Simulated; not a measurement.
Single-point calculation, with input and output: ZnCdSe2

System: ZnCdSe2 (16 atoms in the cell).
Method: DFT PBE, scalar-relativistic, plane waves, PAW, no spin polarisation.

The structure derives from a Materials Project entry. It belongs to a series of runs on one base structure; here: the relaxed cell repeated 4 times, on the trajectory's mesh.

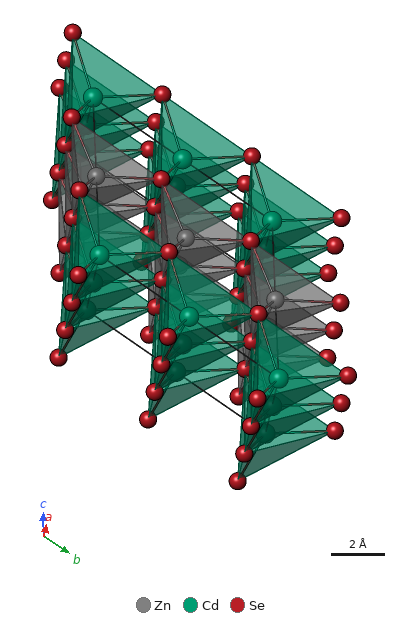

**Figure 1.** The input geometry (polyhedral view of the cell of the calculation, seen at an oblique angle; polyhedra are completed across the faces of the cell).

The input:
```yaml
crystal:
  lattice:
    - [0.0, 8.30090452, 0.0]
    - [-8.30090452, 0.0, 0.0]
    - [4.15045226, -4.15045226, 5.96197231]
  atoms:
    - { symbol: Zn, position: [0.5, 0.5, 0.5] }
    - { symbol: Zn, position: [0.0, 0.5, 0.5] }
    - { symbol: Zn, position: [0.5, 0.0, 0.5] }
    - { symbol: Zn, position: [0.0, 0.0, 0.5] }
    - { symbol: Cd, position: [0.0, 0.5, 0.0] }
    - { symbol: Cd, position: [0.5, 0.5, 0.0] }
    - { symbol: Cd, position: [0.0, 0.0, 0.0] }
    - { symbol: Cd, position: [0.5, 0.0, 0.0] }
    - { symbol: Se, position: [0.613038705, 0.863038705, 0.72607741] }
    - { symbol: Se, position: [0.113038705, 0.863038705, 0.72607741] }
    - { symbol: Se, position: [0.613038705, 0.363038705, 0.72607741] }
    - { symbol: Se, position: [0.113038705, 0.363038705, 0.72607741] }
    - { symbol: Se, position: [0.136961295, 0.386961295, 0.27392259] }
    - { symbol: Se, position: [0.636961295, 0.386961295, 0.27392259] }
    - { symbol: Se, position: [0.136961295, 0.886961295, 0.27392259] }
    - { symbol: Se, position: [0.636961295, 0.886961295, 0.27392259] }
  symmetry: { detect: false }
basis:
  ecutwfc: 420
kpoints:
  mp_grid: { grid: [2, 2, 2], shift: [0.5, 0.5, 0.5] }
hamiltonian:
  xc: pbe
scf:
  occupations: { method: gaussian, width: 0.1 }
output:
  forces: true
  stress: true
  eigenvalues: true
```

Launch command:
```bash
dft run input.yaml --threads 4 --pin off --max-ram 5120MiB --backend cpu --events-out ev --progress --plain --runs-dir out
```

Log:
```
Engine: dft, x86_64-unknown-linux-gnu
Pseudopotentials: kind: paw
Pseudopotential: Zn, paw, valence charge 12, recommended cutoff 420 eV (normal), Zn.paw
Pseudopotential: Cd, paw, valence charge 20, recommended cutoff 420 eV (normal), Cd.paw
Pseudopotential: Se, paw, valence charge 16, recommended cutoff 420 eV (normal), Se.paw
Functional definition: PBE
  parameter kappa = 0.804
  parameter beta = 0.06672455060314922
  exchange = pbe_x(kappa = kappa, mu = beta*pi^2/3)
  correlation = pbe_c(beta = beta)
Crystal: 16 atoms, lattice volume = 410.810 Å³
Basis set: ecut = 420 eV, 7959 PW (Γ), exchange–correlation on 120×120×120 points (8 copies of the dense FFT grid, shifted against one another)
Bands: 154, of which v1, the nominal top of the filled ones, is band 128 counted from 1 (127 counted from 0)
Symmetry: 1 space group operations
k-points: 4 of 8 (time reversal used)
Non-local potential: Zn, projectors of the file, l = 0: 2, l = 1: 2, l = 2: 3, l = 3: 1
Non-local potential: Cd, projectors of the file, l = 0: 3, l = 1: 2, l = 2: 2, l = 3: 1
Non-local potential: Se, projectors of the file, l = 0: 2, l = 1: 2, l = 2: 3, l = 3: 1
PAW form: soft (Blöchl's): semilocal exchange-correlation on the pseudo side does not see the compensation charge
PAW one-centre angular grid: Zn, 590 points (default); XC on 64 Gauss nodes
PAW one-centre angular grid: Cd, 590 points (default); XC on 64 Gauss nodes
PAW one-centre angular grid: Se, 590 points (default); XC on 64 Gauss nodes
Initial density: superposition of atomic densities (neutral atoms: chi_scale 0, normalization atom), corrected by the library's trained network
Initial wavefunctions: pseudopotential atomic-orbital guess
Functional: x = pbe(κ = 0.804, μ = 0.2195149727645171), c = pbe(β = 0.06672455060314922)
SCF iter   1: F=—  HF=-90057.187999 eV  |F-HF|=—  |Δ(HF+E_count)|=         —  Δρ=1.33e-3  dr2=1.16e-2  ethr=1.77e-3  ⟨swp⟩=5.8  Hψ=2147  notcnv=0  defer=2
preconditioner: auto → Resta (q_TF=auto, 2.521 Å⁻¹)  ε∞=4.7  [insulator: Δε(μ)=2.414 eV  Ē_g=11.358 eV  σ=0.100 eV  W_gap=1.00  n_scr=112 (ndim 8)  ℏωp=22.0 eV  f_vac=0.165  D(μ)=0.00/eV (n_scr^D=0)  ε∞_Penn≈4.7]
SCF iter   2: F=—  HF=-90057.189883 eV  |F-HF|=—  |Δ(HF+E_count)|=   1.88e-3  Δρ=8.01e-4  dr2=3.61e-3  ethr=4.54e-6  ⟨swp⟩=2.0  Hψ=1000  notcnv=0  defer=8
SCF iter   3: F=—  HF=-90057.190082 eV  |F-HF|=—  |Δ(HF+E_count)|=   1.99e-4  Δρ=5.53e-4  dr2=7.24e-4  ethr=1.41e-6  ⟨swp⟩=2.0  Hψ=821  notcnv=0  defer=4
automatic band count: iteration 3 solves 148 bands in place of 154: the levels show a gap, and the empty bands left out lie too high to hold charge; the band table lists the bands solved (type scf.n_extra_bands for more)
SCF iter   4: F=—  HF=-90057.189786 eV  |F-HF|=—  |Δ(HF+E_count)|=   2.97e-4  Δρ=1.65e-4  dr2=1.05e-4  ethr=2.83e-7  ⟨swp⟩=2.0  Hψ=713  notcnv=0  defer=4
SCF iter   5: F=—  HF=-90057.189762 eV  |F-HF|=—  |Δ(HF+E_count)|=   2.36e-5  Δρ=7.93e-5  dr2=3.44e-5  ethr=4.10e-8  ⟨swp⟩=2.0  Hψ=706  notcnv=0  defer=4
SCF iter   6: F=—  HF=-90057.189984 eV  |F-HF|=—  |Δ(HF+E_count)|=   2.22e-4  Δρ=3.75e-5  dr2=5.61e-6  ethr=1.34e-8  ⟨swp⟩=2.0  Hψ=821  notcnv=0  defer=4
SCF iter   7: F=—  HF=-90057.189991 eV  |F-HF|=—  |Δ(HF+E_count)|=   6.61e-6  Δρ=9.37e-6  dr2=4.52e-7  ethr=2.19e-9  ⟨swp⟩=2.0  Hψ=1029  notcnv=0  defer=4
SCF iter   8: F=-90057.189992 eV  HF=-90057.189992 eV  |F-HF|=4.82e-8  |Δ(HF+E_count)|=   9.88e-7  Δρ=2.70e-6  dr2=3.20e-8  ethr=3.91e-11  ⟨swp⟩=8.0  Hψ=2582  notcnv=0
SCF 1 converged in 8 iterations: F = -90057.189992 eV  dr2 = 3.20e-8
  greatest PAW one-centre occupation: 1.000 electrons in one spin orbital (limit 2), on the Cd atom at site 4 (counted from 0), in its partial waves of l = 0
```

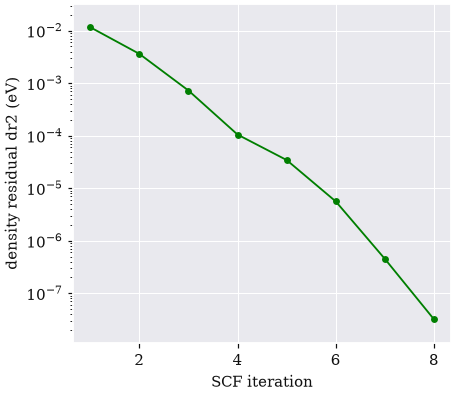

**Figure 2.** Convergence of the self-consistent field: density residual dr2 against the SCF iteration. The residual falls at every step.

```
SCF converged after 8 iterations
Free energy (F): -90057.189992 eV
Harris-Foulkes:  -90057.189992 eV  (|F-HF|=4.82e-8)
Internal energy: -90057.189992 eV  (E = F + TS)
E sigma→0 (E₀):  -90057.189992 eV
Fermi energy:    8.046091 eV
--- Per-component energies (eV) ---
  E_band       = -5114.524306
  E_kinetic    = 3493.264068
  E_local      = -43169.536494  (includes V_loc(G=0)·N_el)
  E_nonlocal   = -2174.731425
  E_hartree    = 20307.645949
  E_xc         = -2089.049797
  E_vxc        = -1879.368263  (∫ρ·V_xc dr)
  E_paw        = -38937.170675  (= ΣΔE_a)
  E_vpaw       = -1999.438213  (= ΣTr[D̂ρ^β])
  E_aug_tail   = -0.006017  (compensation charges beyond the density's cutoff)
  E_ewald      = -27487.605602
  E_smearing   = -0.000000  (= −TS)
  E_closure    = -0.000000  (closes the sum)
  Σ components = -90057.189992   (vs F -90057.189992, Δ=0.00e0)
--- Forces (eV/Å), atoms counted from 1 ---
  atom   1  Zn    -0.00000023     0.00000013    -0.00000015
  atom   2  Zn    -0.00000007    -0.00000012     0.00000028
  atom   3  Zn     0.00000006    -0.00000001    -0.00000048
  atom   4  Zn    -0.00000017     0.00000001    -0.00000032
  atom   5  Cd    -0.00000046     0.00000029     0.00000010
  atom   6  Cd     0.00000014    -0.00000026     0.00000009
  atom   7  Cd     0.00000060     0.00000001     0.00000010
  atom   8  Cd     0.00000041    -0.00000022    -0.00000001
  atom   9  Se    -0.00000018    -0.00000035     0.04019836
  atom  10  Se    -0.00000111     0.00000009     0.04019800
  atom  11  Se     0.00000039     0.00000028     0.04019801
  atom  12  Se     0.00000117    -0.00000017     0.04019793
  atom  13  Se     0.00000027     0.00000016    -0.04019870
  atom  14  Se     0.00000037    -0.00000022    -0.04019875
  atom  15  Se     0.00000033    -0.00000056    -0.04019781
  atom  16  Se     0.00000030     0.00000032    -0.04019791
  max |Σ_I F_I| component: 1.82e-6 eV/Å
--- Stress (GPa, compression-positive) ---
        1.518794       0.273006      -0.000000
        0.273006       1.518794       0.000000
       -0.000000       0.000000       1.798180
  P = ⅓ Tr σ = 1.6119 GPa (16.119 kbar)
--- Band table (eV) ---
  k-point 0: bands = ["-94.6018", "-94.6018", "-94.6018", "-94.6018", "-55.6801", "-55.6800", "-55.6800", "-55.6799", "-55.6771", "-55.6770", "-55.6770", "-55.6769", "-55.6557", "-55.6556", "-55.6556", "-55.6556", "-39.7098", "-39.7097", "-39.7097", "-39.7096", "-39.7096", "-39.7096", "-39.7096", "-39.7096", "-39.7089", "-39.7089", "-39.7089", "-39.7089", "-39.7088", "-39.7088", "-39.7088", "-39.7088", "-39.6989", "-39.6989", "-39.6989", "-39.6989", "-39.6989", "-39.6988", "-39.6988", "-39.6988", "-39.6949", "-39.6948", "-39.6948", "-39.6948", "-39.6948", "-39.6947", "-39.6947", "-39.6947", "-39.6909", "-39.6909", "-39.6909", "-39.6908", "-39.6908", "-39.6908", "-39.6908", "-39.6908", "-5.5287", "-5.4034", "-5.4034", "-5.2583", "-5.1504", "-5.1137", "-5.1137", "-5.0967", "-0.7750", "-0.7387", "-0.7341", "-0.7341", "-0.7234", "-0.7234", "-0.6854", "-0.6430", "-0.6369", "-0.5794", "-0.5794", "-0.5759", "-0.5726", "-0.5315", "-0.5315", "-0.5155", "-0.4694", "-0.4694", "-0.4510", "-0.4507", "0.6781", "0.7013", "0.7126", "0.7126", "0.7370", "0.7370", "0.7641", "0.7757", "0.8275", "0.8695", "0.8899", "0.8899", "0.9005", "0.9117", "0.9117", "0.9423", "0.9575", "0.9921", "0.9921", "1.0293", "2.5014", "2.7835", "2.7835", "3.1591", "3.8205", "3.8453", "3.9263", "3.9263", "4.3365", "4.3365", "4.3538", "4.4793", "5.3488", "5.3745", "5.3745", "5.3915", "5.5664", "5.5664", "5.5779", "5.6206", "6.1928", "6.2845", "6.2845", "6.2986", "10.7020", "10.7020", "10.7231", "10.7232", "11.3499", "11.4056", "11.4056", "11.5755", "11.7965", "11.9125", "11.9125", "12.0941", "12.6882", "12.7665", "12.7665", "12.8097", "13.3235", "13.4603", "13.6086", "13.6086"]
  k-point 1: bands = ["-94.6018", "-94.6018", "-94.6018", "-94.6018", "-55.6801", "-55.6800", "-55.6800", "-55.6799", "-55.6771", "-55.6770", "-55.6770", "-55.6769", "-55.6557", "-55.6557", "-55.6557", "-55.6556", "-39.7098", "-39.7097", "-39.7097", "-39.7096", "-39.7096", "-39.7096", "-39.7096", "-39.7095", "-39.7089", "-39.7089", "-39.7089", "-39.7089", "-39.7088", "-39.7088", "-39.7088", "-39.7088", "-39.6989", "-39.6989", "-39.6989", "-39.6989", "-39.6988", "-39.6988", "-39.6988", "-39.6988", "-39.6950", "-39.6948", "-39.6948", "-39.6948", "-39.6948", "-39.6948", "-39.6947", "-39.6946", "-39.6909", "-39.6909", "-39.6909", "-39.6909", "-39.6908", "-39.6908", "-39.6908", "-39.6908", "-5.7182", "-5.3224", "-5.3224", "-5.1867", "-5.1867", "-5.1852", "-5.0640", "-5.0534", "-0.7671", "-0.7607", "-0.7392", "-0.7392", "-0.6828", "-0.6828", "-0.6653", "-0.6360", "-0.6151", "-0.5902", "-0.5806", "-0.5697", "-0.5697", "-0.5152", "-0.5083", "-0.5083", "-0.4810", "-0.4810", "-0.4647", "-0.4534", "0.7005", "0.7075", "0.7133", "0.7133", "0.7595", "0.7950", "0.7950", "0.8009", "0.8273", "0.8666", "0.8940", "0.8941", "0.9149", "0.9149", "0.9398", "0.9415", "0.9601", "0.9601", "0.9681", "1.0224", "2.5165", "2.5165", "2.5457", "2.6938", "2.8640", "2.8640", "3.3759", "4.7607", "4.7812", "4.8004", "4.8272", "5.2966", "5.3352", "5.3352", "5.4119", "5.7437", "5.7437", "5.7985", "6.0981", "6.0981", "6.3807", "6.3807", "6.6246", "6.7196", "9.2538", "10.0700", "10.0700", "10.2616", "10.2616", "10.3266", "10.6511", "10.9119", "10.9379", "11.3100", "11.5218", "12.2199", "12.8561", "12.8561", "13.2397", "13.2397", "13.4649", "13.5318", "13.5318", "13.5953"]
  k-point 2: bands = ["-94.6018", "-94.6018", "-94.6018", "-94.6018", "-55.6801", "-55.6800", "-55.6800", "-55.6799", "-55.6771", "-55.6770", "-55.6770", "-55.6769", "-55.6557", "-55.6556", "-55.6556", "-55.6556", "-39.7098", "-39.7097", "-39.7097", "-39.7097", "-39.7096", "-39.7096", "-39.7096", "-39.7095", "-39.7089", "-39.7089", "-39.7089", "-39.7089", "-39.7088", "-39.7088", "-39.7088", "-39.7088", "-39.6989", "-39.6989", "-39.6989", "-39.6989", "-39.6988", "-39.6988", "-39.6988", "-39.6988", "-39.6949", "-39.6949", "-39.6948", "-39.6948", "-39.6947", "-39.6947", "-39.6947", "-39.6947", "-39.6909", "-39.6909", "-39.6909", "-39.6908", "-39.6908", "-39.6908", "-39.6908", "-39.6908", "-5.6435", "-5.3697", "-5.3697", "-5.1711", "-5.1434", "-5.1434", "-5.1357", "-5.0770", "-0.7704", "-0.7551", "-0.7361", "-0.7361", "-0.7053", "-0.7053", "-0.6488", "-0.6400", "-0.6351", "-0.5990", "-0.5753", "-0.5724", "-0.5724", "-0.5208", "-0.5208", "-0.5147", "-0.4753", "-0.4753", "-0.4597", "-0.4489", "0.6872", "0.7054", "0.7121", "0.7121", "0.7588", "0.7589", "0.7616", "0.8104", "0.8149", "0.8800", "0.8959", "0.8959", "0.9025", "0.9109", "0.9109", "0.9411", "0.9458", "0.9881", "0.9881", "1.0329", "2.5240", "2.5578", "2.5578", "3.0354", "3.2815", "3.3537", "3.3537", "4.3026", "4.6961", "4.8826", "4.8826", "4.9298", "5.1405", "5.2789", "5.2815", "5.5228", "5.5758", "5.5758", "6.0299", "6.0299", "6.1869", "6.1869", "6.3292", "6.8355", "9.6460", "10.1608", "10.1608", "10.5752", "11.0059", "11.0059", "11.1814", "11.1880", "11.3191", "11.3495", "12.3456", "12.3456", "12.4158", "12.6035", "12.8712", "12.8712", "13.2873", "13.6274", "13.9345", "13.9345"]
  k-point 3: bands = ["-94.6018", "-94.6018", "-94.6018", "-94.6018", "-55.6801", "-55.6800", "-55.6800", "-55.6799", "-55.6771", "-55.6770", "-55.6770", "-55.6769", "-55.6557", "-55.6556", "-55.6556", "-55.6556", "-39.7098", "-39.7097", "-39.7097", "-39.7097", "-39.7096", "-39.7096", "-39.7096", "-39.7095", "-39.7089", "-39.7089", "-39.7089", "-39.7089", "-39.7088", "-39.7088", "-39.7088", "-39.7088", "-39.6989", "-39.6989", "-39.6989", "-39.6989", "-39.6988", "-39.6988", "-39.6988", "-39.6988", "-39.6949", "-39.6949", "-39.6948", "-39.6948", "-39.6947", "-39.6947", "-39.6947", "-39.6947", "-39.6909", "-39.6909", "-39.6909", "-39.6908", "-39.6908", "-39.6908", "-39.6908", "-39.6908", "-5.6435", "-5.3697", "-5.3697", "-5.1711", "-5.1434", "-5.1434", "-5.1357", "-5.0770", "-0.7704", "-0.7551", "-0.7361", "-0.7361", "-0.7053", "-0.7053", "-0.6488", "-0.6400", "-0.6351", "-0.5990", "-0.5753", "-0.5724", "-0.5724", "-0.5208", "-0.5208", "-0.5147", "-0.4753", "-0.4753", "-0.4597", "-0.4489", "0.6872", "0.7054", "0.7121", "0.7121", "0.7588", "0.7589", "0.7616", "0.8104", "0.8149", "0.8800", "0.8959", "0.8959", "0.9025", "0.9109", "0.9109", "0.9411", "0.9458", "0.9881", "0.9881", "1.0329", "2.5240", "2.5578", "2.5578", "3.0354", "3.2815", "3.3537", "3.3537", "4.3026", "4.6961", "4.8826", "4.8826", "4.9298", "5.1405", "5.2789", "5.2815", "5.5228", "5.5758", "5.5758", "6.0299", "6.0299", "6.1869", "6.1869", "6.3292", "6.8355", "9.6460", "10.1608", "10.1608", "10.5752", "11.0059", "11.0059", "11.1814", "11.1880", "11.3191", "11.3495", "12.3456", "12.3456", "12.4158", "12.6035", "12.8712", "12.8712", "13.2873", "13.6274", "13.9345", "13.9345"]
```

Summary:

- outcome: converged
- space group (tolerance 0.01 Å): P-4m2 (115)
- electrons treated: 256
- free energy: −90057.1900 eV
- Fermi energy: 8.046 eV
- gap on the k-point mesh: 2.42 eV
- pressure: 1.61 GPa
- largest force (length of the vector): 0.040 eV/Å
- hardware: 4 threads of Intel Xeon (Sapphire Rapids), 256 GiB of memory available, shared host
- wall time: 9.1 s (CPU time 30 s)
- peak memory: 1.4 GiB
